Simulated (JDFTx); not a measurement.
# TiCo: geometry relaxation (part 1 of 2)

- system: TiCo (Pm-3m, 2 atoms in the cell)
- method: Kohn-Sham DFT of a periodic cell, PBE, PseudoDojo-SR-PBE-0.5-standard, spin-polarised (JDFTx 1.7.0 (patched build))

The structure derives from a Materials Project entry.

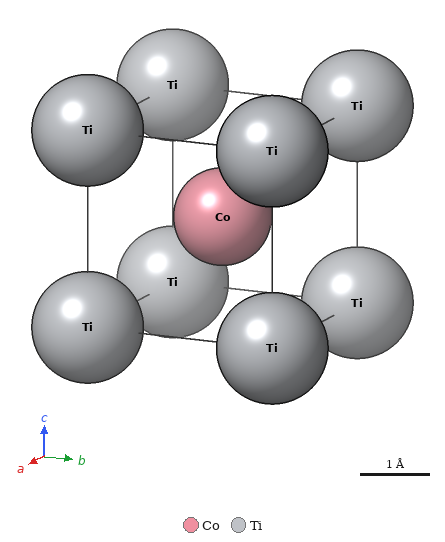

*The input geometry (spheres-only view of the cell of the calculation, seen slightly off an axis). An atom can appear more than once, as a periodic image.*

**Key numbers**

```csv
quantity,value
outcome,converged
space group (tolerance 0.01 Å),Pm-3m (221)
electrons treated,29
free energy,−5465.0005 eV
Fermi energy,17.358 eV
gap on the k-point mesh,none (metallic)
net moment of the cell,0.61 μB
integrated absolute moment,0.70 μB
pressure,0.00 GPa
final volume,26.02 Å³
largest force (length of the vector) at the end,under 0.001 eV/Å
final cell,"a = 2.963 Å, b = 2.963 Å, c = 2.963 Å, α = 90.00°, β = 90.00°, γ = 90.00°"
hardware,"1 thread of Intel Xeon (Granite Rapids), 32 GiB of memory available, shared host"
```

**Remarks**

Settings chosen away from the usual ones: magnetic_order set to ferromagnetic. The settings depart from the standard set-up of this series, which can bear on the numbers. Points of doubt noted for this run: coarse mesh.

**The input**
```
include TiCo.lattice
coords-type Lattice
include TiCo.ionpos

ion-species pseudo/Co.upf
ion-species pseudo/Ti.upf
elec-cutoff 48 384
elec-ex-corr gga-PBE
kpoint-folding 3 3 3
elec-smearing Fermi 0.0018374661
elec-n-bands 23
spintype z-spin
initial-magnetic-moments Co 2 Ti 1
elec-initial-magnetization 3 no
electronic-SCF nIterations 100 energyDiffThreshold 1e-09
electronic-minimize nIterations 30 energyDiffThreshold 1e-7
forces-output-coords Cartesian
lattice-minimize nIterations 40 energyDiffThreshold 1e-6

dump-name run.$VAR
dump End Ecomponents EigStats BandEigs Kpoints Forces Stress ElecDensity Dtot
```

**File TiCo.lattice**
```
lattice \
    5.6429319488     0.0000000000     0.0000000000 \
    0.0000000000     5.6429319488     0.0000000000 \
    0.0000000000     0.0000000000     5.6429319488
```

**File TiCo.ionpos**
```
ion Co     0.5000000000     0.5000000000     0.5000000000 1
ion Ti     0.0000000000     0.0000000000     0.0000000000 1
```

Launched with:
```bash
jdftx -c 1 -i TiCo.in -o TiCo.out
```

**What the program printed**
```
*************** JDFTx 1.7.0 (patched build) ***************

Input parsed successfully to the following command list (including defaults):
[... the input with its defaults ...]

---------- Setting up symmetries ----------

Found 48 point-group symmetries of the bravais lattice
Found 48 space-group symmetries with basis
Applied RMS atom displacement 0 bohrs to make symmetries exact.

---------- Initializing the Grid ----------
R =
[      5.64293            0            0  ]
[            0      5.64293            0  ]
[            0            0      5.64293  ]
unit cell volume = 179.686
G =
[    1.11346          0          0  ]
[          0    1.11346          0  ]
[          0          0    1.11346  ]
Minimum fftbox size, Smin = [  52  52  52  ]
Chosen fftbox size, S = [  54  54  54  ]

---------- Initializing tighter grid for wavefunction operations ----------
R =
[      5.64293            0            0  ]
[            0      5.64293            0  ]
[            0            0      5.64293  ]
unit cell volume = 179.686
G =
[    1.11346          0          0  ]
[          0    1.11346          0  ]
[          0          0    1.11346  ]
Minimum fftbox size, Smin = [  36  36  36  ]
Chosen fftbox size, S = [  36  36  36  ]

---------- Exchange Correlation functional ----------
Initalized PBE GGA exchange.
Initalized PBE GGA correlation.

---------- Setting up pseudopotentials ----------
Width of ionic core gaussian charges (only for fluid interactions / plotting) set to 0

Reading pseudopotential file 'pseudo/Co.upf':
  'Co' pseudopotential, 'PBE' functional
  Generated using ONCVPSP code by D. R. Hamann
  17 valence electrons, 4 orbitals, 6 projectors, 1001 radial grid points, with lMax = 2
    3S    l: 0   occupation:  2.0   eigenvalue: -3.763303
    3P    l: 1   occupation:  6.0   eigenvalue: -2.412101
    3D    l: 2   occupation:  7.0   eigenvalue: -0.301498
    4S    l: 0   occupation:  2.0   eigenvalue: -0.201022
  Core radius for overlap checks: 1.60 bohrs.

Reading pseudopotential file 'pseudo/Ti.upf':
  'Ti' pseudopotential, 'PBE' functional
  Generated using ONCVPSP code by D. R. Hamann
  12 valence electrons, 4 orbitals, 6 projectors, 1001 radial grid points, with lMax = 2
    3S    l: 0   occupation:  2.0   eigenvalue: -2.301740
    3P    l: 1   occupation:  6.0   eigenvalue: -1.428110
    3D    l: 2   occupation:  2.0   eigenvalue: -0.156511
    4S    l: 0   occupation:  2.0   eigenvalue: -0.164159
  Core radius for overlap checks: 1.61 bohrs.

Initialized 2 species with 2 total atoms.

Folded 1 k-points by 3x3x3 to 27 k-points.

---------- Setting up k-points, bands, fillings ----------
Reduced to 4 k-points under symmetry.
Computing the number of bands and number of electrons
Calculating initial fillings.
nElectrons:  29.000000   nBands: 23   nStates: 8

----- Setting up reduced wavefunction bases (one per k-point) -----
average nbasis = 2850.259 , ideal nbasis = 2854.107

---------- Setting up ewald sum ----------
Optimum gaussian width for ewald sums = 2.005595 bohr.
Real space sum over 1331 unit cells with max indices [  5  5  5  ]
Reciprocal space sum over 2197 terms with max indices [  6  6  6  ]

---------- Allocating electronic variables ----------
Initializing wave functions:  linear combination of atomic orbitals
Note: number of bands (23) exceeds available atomic orbitals (20)
Co (M=2) pseudo-atom majority spin occupations:   s ( 1 0.5 )  p ( 3 )  d ( 5 )
Co (M=2) pseudo-atom minority spin occupations:   s ( 1 0 )  p ( 3 )  d ( 3.5 )
Ti (M=1) pseudo-atom majority spin occupations:   s ( 1 1 )  p ( 3 )  d ( 1.5 )
Ti (M=1) pseudo-atom minority spin occupations:   s ( 1 1 )  p ( 3 )  d ( 0.5 )
	FillingsUpdate:  mu: +0.960608907  nElectrons: 29.000000  magneticMoment: [ Abs: 0.41302  Tot: -0.33342 ]
LCAOMinimize: Iter:   0  F: -178.1102811191035187  |grad|_K:  9.446e-02  alpha:  1.000e+00
	FillingsUpdate:  mu: +0.804815598  nElectrons: 29.000000  magneticMoment: [ Abs: 0.33639  Tot: +0.33334 ]
LCAOMinimize: Iter:   1  F: -196.5864363547210587  |grad|_K:  3.162e-02  alpha:  3.236e-01  linmin: -1.110e-01  cgtest:  9.120e-01
LCAOMinimize: Encountered beta<0, resetting CG.
[... 42 lines of inner loops ...]
LCAOMinimize: 	Predicted alpha/alphaT>3.000000, increasing alphaT to 3.126414e-01.
	FillingsUpdate:  mu: +0.660393493  nElectrons: 29.000000  magneticMoment: [ Abs: 0.56176  Tot: +0.56006 ]
LCAOMinimize: Iter:  17  F: -200.7546652351318812  |grad|_K:  3.963e-06  alpha:  8.428e-01  linmin: -3.876e-05  cgtest: -1.820e-02
LCAOMinimize: Converged (|Delta F|<1.000000e-06 for 2 iters).

--------- Lattice Minimization ---------

-------- Electronic minimization -----------
Will mix electronic density at each iteration.
	FillingsUpdate:  mu: +0.660393493  nElectrons: 29.000000  magneticMoment: [ Abs: 0.56176  Tot: +0.56006 ]
	FillingsUpdate:  mu: +0.653552013  nElectrons: 29.000000  magneticMoment: [ Abs: 0.56176  Tot: +0.56006 ]
SCF: Cycle:  0   F: -200.760074846758840   dF: -5.410e-03   |Residual|: 2.588e-01   |deigs|: 4.403e-02
	FillingsUpdate:  mu: +0.616620933  nElectrons: 29.000000  magneticMoment: [ Abs: 0.59322  Tot: +0.57640 ]
SCF: Cycle:  1   F: -200.219156889483543   dF: +5.409e-01   |Residual|: 5.317e-01   |deigs|: 6.528e-02
	FillingsUpdate:  mu: +0.628156814  nElectrons: 29.000000  magneticMoment: [ Abs: 0.60235  Tot: +0.60024 ]
SCF: Cycle:  2   F: -200.781057572329786   dF: -5.619e-01   |Residual|: 1.621e-01   |deigs|: 4.932e-02
	FillingsUpdate:  mu: +0.622173883  nElectrons: 29.000000  magneticMoment: [ Abs: 0.59691  Tot: +0.58366 ]
SCF: Cycle:  3   F: -200.833719501434274   dF: -5.266e-02   |Residual|: 2.430e-02   |deigs|: 1.095e-02
	FillingsUpdate:  mu: +0.621694334  nElectrons: 29.000000  magneticMoment: [ Abs: 0.62844  Tot: +0.60451 ]
SCF: Cycle:  4   F: -200.834722139699608   dF: -1.003e-03   |Residual|: 1.493e-02   |deigs|: 1.436e-03
	FillingsUpdate:  mu: +0.621192773  nElectrons: 29.000000  magneticMoment: [ Abs: 0.69320  Tot: +0.63001 ]
SCF: Cycle:  5   F: -200.834756685953693   dF: -3.455e-05   |Residual|: 7.086e-03   |deigs|: 7.794e-04
	FillingsUpdate:  mu: +0.620853280  nElectrons: 29.000000  magneticMoment: [ Abs: 0.72485  Tot: +0.64673 ]
SCF: Cycle:  6   F: -200.834785400459225   dF: -2.871e-05   |Residual|: 2.548e-03   |deigs|: 6.112e-04
	FillingsUpdate:  mu: +0.620814007  nElectrons: 29.000000  magneticMoment: [ Abs: 0.73185  Tot: +0.65155 ]
SCF: Cycle:  7   F: -200.834795469933226   dF: -1.007e-05   |Residual|: 9.575e-04   |deigs|: 1.124e-04
	FillingsUpdate:  mu: +0.620805224  nElectrons: 29.000000  magneticMoment: [ Abs: 0.73592  Tot: +0.65283 ]
SCF: Cycle:  8   F: -200.834797129001828   dF: -1.659e-06   |Residual|: 2.532e-04   |deigs|: 6.542e-05
	FillingsUpdate:  mu: +0.620802399  nElectrons: 29.000000  magneticMoment: [ Abs: 0.73754  Tot: +0.65322 ]
SCF: Cycle:  9   F: -200.834797228271157   dF: -9.927e-08   |Residual|: 1.109e-04   |deigs|: 2.017e-05
	FillingsUpdate:  mu: +0.620808263  nElectrons: 29.000000  magneticMoment: [ Abs: 0.73761  Tot: +0.65318 ]
SCF: Cycle: 10   F: -200.834797302377495   dF: -7.411e-08   |Residual|: 6.300e-05   |deigs|: 8.997e-06
	FillingsUpdate:  mu: +0.620813686  nElectrons: 29.000000  magneticMoment: [ Abs: 0.73791  Tot: +0.65325 ]
SCF: Cycle: 11   F: -200.834797310129090   dF: -7.752e-09   |Residual|: 6.107e-05   |deigs|: 8.438e-06
	FillingsUpdate:  mu: +0.620814840  nElectrons: 29.000000  magneticMoment: [ Abs: 0.73808  Tot: +0.65332 ]
SCF: Cycle: 12   F: -200.834797320920273   dF: -1.079e-08   |Residual|: 2.513e-05   |deigs|: 3.525e-06
	FillingsUpdate:  mu: +0.620815180  nElectrons: 29.000000  magneticMoment: [ Abs: 0.73821  Tot: +0.65337 ]
SCF: Cycle: 13   F: -200.834797321902016   dF: -9.817e-10   |Residual|: 5.550e-06   |deigs|: 1.568e-06
	FillingsUpdate:  mu: +0.620814663  nElectrons: 29.000000  magneticMoment: [ Abs: 0.73821  Tot: +0.65338 ]
SCF: Cycle: 14   F: -200.834797322193225   dF: -2.912e-10   |Residual|: 6.609e-06   |deigs|: 6.933e-07
SCF: Converged (|Delta E|<1.000000e-09 for 2 iters).

Setting wave functions to eigenvectors of Hamiltonian
# Lattice vectors:
R =
[      5.64293            0            0  ]
[            0      5.64293            0  ]
[            0            0      5.64293  ]
unit cell volume = 179.686

# Strain tensor in Cartesian coordinates:
[            0            0            0  ]
[            0            0            0  ]
[            0            0            0  ]

# Stress tensor in Cartesian coordinates [Eh/a0^3]:
[  0.000127489            0            0  ]
[            0  0.000127489            0  ]
[            0            0  0.000127489  ]

# Ionic positions in lattice coordinates:
ion Co   0.500000000000000   0.500000000000000   0.500000000000000 1
ion Ti   0.000000000000000   0.000000000000000   0.000000000000000 1

# Forces in Cartesian coordinates:
force Co   0.000000000000000  -0.000000000000000  -0.000000000000000 1
force Ti   0.000000000000000   0.000000000000000  -0.000000000000000 1

# Energy components:
   Eewald =     -137.8485243577485448
       EH =       54.0169117800121157
     Eloc =     -164.8234010117325568
      Enl =      -18.1670812431520119
      Exc =      -36.7648237731698231
 Exc_core =       11.5890795972105636
       KE =       91.1637436234963445
-------------------------------------
     Etot =     -200.8340953850839412
       TS =        0.0007019371092780
-------------------------------------
        F =     -200.8347973221932250

LatticeMinimize: Iter:   0  F: -200.834797322193225  |grad|_K:  7.031e-03

#--- Lowdin population analysis ---
# oxidation-state Co +0.151
# magnetic-moments Co +0.553
# oxidation-state Ti +0.166
# magnetic-moments Ti +0.130

-------- Electronic minimization -----------
Will mix electronic density at each iteration.
	FillingsUpdate:  mu: +0.620814663  nElectrons: 29.000000  magneticMoment: [ Abs: 0.73663  Tot: +0.65198 ]
	FillingsUpdate:  mu: +0.622260356  nElectrons: 29.000000  magneticMoment: [ Abs: 0.73826  Tot: +0.65339 ]
SCF: Cycle:  0   F: -200.834834892101640   dF: +4.724e-06   |Residual|: 2.402e-03   |deigs|: 2.302e-06
	FillingsUpdate:  mu: +0.622512581  nElectrons: 29.000000  magneticMoment: [ Abs: 0.73640  Tot: +0.65174 ]
SCF: Cycle:  1   F: -200.834703429971114   dF: +1.315e-04   |Residual|: 7.883e-03   |deigs|: 6.685e-04
	FillingsUpdate:  mu: +0.622383146  nElectrons: 29.000000  magneticMoment: [ Abs: 0.73580  Tot: +0.65023 ]
SCF: Cycle:  2   F: -200.834844003760765   dF: -1.406e-04   |Residual|: 5.233e-04   |deigs|: 5.358e-04
	FillingsUpdate:  mu: +0.622386646  nElectrons: 29.000000  magneticMoment: [ Abs: 0.73473  Tot: +0.64906 ]
SCF: Cycle:  3   F: -200.834844485250301   dF: -4.815e-07   |Residual|: 1.889e-04   |deigs|: 2.894e-05
	FillingsUpdate:  mu: +0.622397109  nElectrons: 29.000000  magneticMoment: [ Abs: 0.73351  Tot: +0.64756 ]
SCF: Cycle:  4   F: -200.834844503015518   dF: -1.777e-08   |Residual|: 9.053e-05   |deigs|: 1.506e-05
	FillingsUpdate:  mu: +0.622403320  nElectrons: 29.000000  magneticMoment: [ Abs: 0.73337  Tot: +0.64738 ]
SCF: Cycle:  5   F: -200.834844509487397   dF: -6.472e-09   |Residual|: 5.726e-05   |deigs|: 7.886e-06
	FillingsUpdate:  mu: +0.622405664  nElectrons: 29.000000  magneticMoment: [ Abs: 0.73341  Tot: +0.64745 ]
SCF: Cycle:  6   F: -200.834844513775721   dF: -4.288e-09   |Residual|: 1.060e-05   |deigs|: 4.658e-06
	FillingsUpdate:  mu: +0.622405210  nElectrons: 29.000000  magneticMoment: [ Abs: 0.73339  Tot: +0.64744 ]
SCF: Cycle:  7   F: -200.834844514068607   dF: -2.929e-10   |Residual|: 8.543e-06   |deigs|: 6.324e-07
	FillingsUpdate:  mu: +0.622405155  nElectrons: 29.000000  magneticMoment: [ Abs: 0.73338  Tot: +0.64743 ]
SCF: Cycle:  8   F: -200.834844514242207   dF: -1.736e-10   |Residual|: 8.437e-06   |deigs|: 2.419e-07
SCF: Converged (|Delta E|<1.000000e-09 for 2 iters).

Setting wave functions to eigenvectors of Hamiltonian
LatticeMinimize: 	Wolfe criterion not satisfied: alpha: 1  (E-E0)/|gdotd0|: -0.954522  gdotd/gdotd0: 0.912853 (taking cubic step)

-------- Electronic minimization -----------
Will mix electronic density at each iteration.
	FillingsUpdate:  mu: +0.622405155  nElectrons: 29.000000  magneticMoment: [ Abs: 0.73021  Tot: +0.64464 ]
	FillingsUpdate:  mu: +0.625307921  nElectrons: 29.000000  magneticMoment: [ Abs: 0.73344  Tot: +0.64743 ]
SCF: Cycle:  0   F: -200.834887721756871   dF: +1.806e-05   |Residual|: 4.780e-03   |deigs|: 9.366e-06
	FillingsUpdate:  mu: +0.625833108  nElectrons: 29.000000  magneticMoment: [ Abs: 0.72982  Tot: +0.64426 ]
SCF: Cycle:  1   F: -200.834368839616729   dF: +5.189e-04   |Residual|: 1.568e-02   |deigs|: 1.328e-03
	FillingsUpdate:  mu: +0.625556530  nElectrons: 29.000000  magneticMoment: [ Abs: 0.72874  Tot: +0.64138 ]
SCF: Cycle:  2   F: -200.834923254572544   dF: -5.544e-04   |Residual|: 1.065e-03   |deigs|: 1.065e-03
	FillingsUpdate:  mu: +0.625562086  nElectrons: 29.000000  magneticMoment: [ Abs: 0.72680  Tot: +0.63932 ]
SCF: Cycle:  3   F: -200.834925333451793   dF: -2.079e-06   |Residual|: 3.615e-04   |deigs|: 5.861e-05
	FillingsUpdate:  mu: +0.625582806  nElectrons: 29.000000  magneticMoment: [ Abs: 0.72463  Tot: +0.63673 ]
SCF: Cycle:  4   F: -200.834925396641637   dF: -6.319e-08   |Residual|: 1.874e-04   |deigs|: 2.717e-05
	FillingsUpdate:  mu: +0.625595687  nElectrons: 29.000000  magneticMoment: [ Abs: 0.72439  Tot: +0.63645 ]
SCF: Cycle:  5   F: -200.834925428069994   dF: -3.143e-08   |Residual|: 1.170e-04   |deigs|: 1.586e-05
	FillingsUpdate:  mu: +0.625600251  nElectrons: 29.000000  magneticMoment: [ Abs: 0.72449  Tot: +0.63665 ]
SCF: Cycle:  6   F: -200.834925445556820   dF: -1.749e-08   |Residual|: 2.427e-05   |deigs|: 9.418e-06
	FillingsUpdate:  mu: +0.625600048  nElectrons: 29.000000  magneticMoment: [ Abs: 0.72446  Tot: +0.63662 ]
SCF: Cycle:  7   F: -200.834925446964434   dF: -1.408e-09   |Residual|: 1.798e-05   |deigs|: 7.435e-07
	FillingsUpdate:  mu: +0.625600118  nElectrons: 29.000000  magneticMoment: [ Abs: 0.72441  Tot: +0.63659 ]
SCF: Cycle:  8   F: -200.834925447789743   dF: -8.253e-10   |Residual|: 1.525e-05   |deigs|: 6.484e-07
	FillingsUpdate:  mu: +0.625600781  nElectrons: 29.000000  magneticMoment: [ Abs: 0.72439  Tot: +0.63658 ]
SCF: Cycle:  9   F: -200.834925448195520   dF: -4.058e-10   |Residual|: 3.424e-06   |deigs|: 1.061e-06
SCF: Converged (|Delta E|<1.000000e-09 for 2 iters).

Setting wave functions to eigenvectors of Hamiltonian
# Lattice vectors:
R =
[      5.63076            0            0  ]
[            0      5.63076            0  ]
[            0            0      5.63076  ]
unit cell volume = 178.526

# Strain tensor in Cartesian coordinates:
[  -0.00215719            0            0  ]
[            0  -0.00215719            0  ]
[            0            0  -0.00215719  ]

# Stress tensor in Cartesian coordinates [Eh/a0^3]:
[  9.34302e-05            0            0  ]
[            0  9.34302e-05            0  ]
[            0            0  9.34302e-05  ]

# Ionic positions in lattice coordinates:
ion Co   0.500000000000000   0.500000000000000   0.500000000000000 1
ion Ti   0.000000000000000   0.000000000000000   0.000000000000000 1

# Forces in Cartesian coordinates:
force Co  -0.000000000000000   0.000000000000000   0.000000000000000 1
force Ti   0.000000000000000   0.000000000000000   0.000000000000000 1
```
